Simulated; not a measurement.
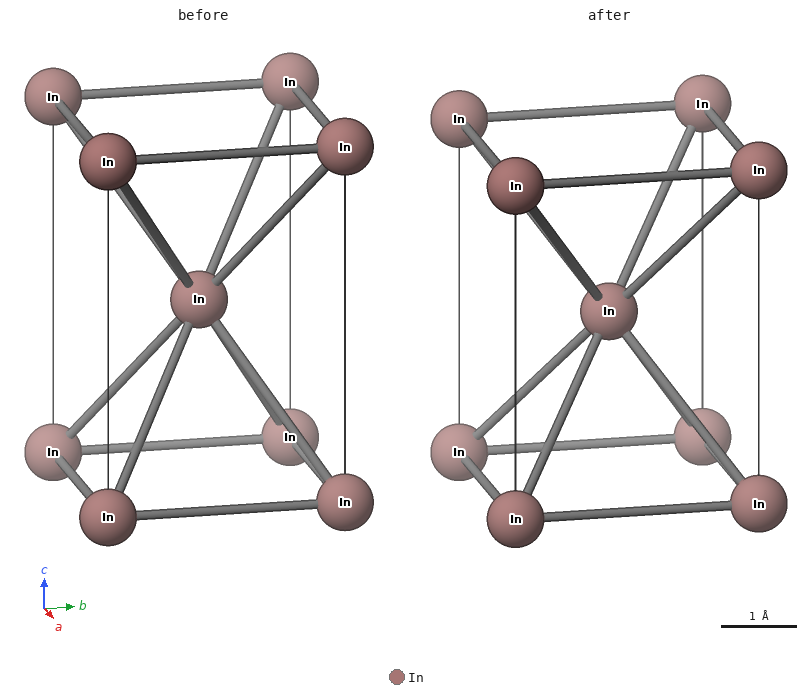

Left: a symmetric starting cell of In. Right: the same structure after one change, at the same scale. Style: ball-and-stick. Shown: the conventional cell (2 times the calculation's cell), slightly off an axis. Lengths and directions refer to the drawn axes.

Method: DFT PBE, scalar-relativistic, plane waves, PAW. (plane-wave cutoff 420 eV; k-point mesh 18 × 18 × 18; occupations gaussian; smearing width 0.1 eV; no spin polarisation)

### What distinguishes the right structure from the left one?

The cell is strained by −6.3 % along c and +2.7 % across it (volume −1.2 %), the atoms keeping their fractional coordinates. No relaxation follows. The starting cell wasn't computed here and needn't be at equilibrium, so the pressure needn't be due to the change alone.

### And its effect?

Some distances before and after: In–In 3.252 → 3.340 Å, In–In 3.378 → 3.309 Å. The space group stays I4/mmm (No. 139). The pressure is 2.6 GPa (not all of it need come from the change, since the unchanged cell can be under pressure at this level too). The principal stresses (compression positive) are 2.8 GPa along c and 2.5 GPa across it. All forces vanish by symmetry.

Time and hardware: the PBE single point behind this took 25 s of wall time on one thread (processor not recorded). Launch command: `dft run input.yaml --threads 1 --pin off --max-ram 1331MiB --backend cpu --events-out ev --progress --plain --runs-dir out`. The program was a development build.
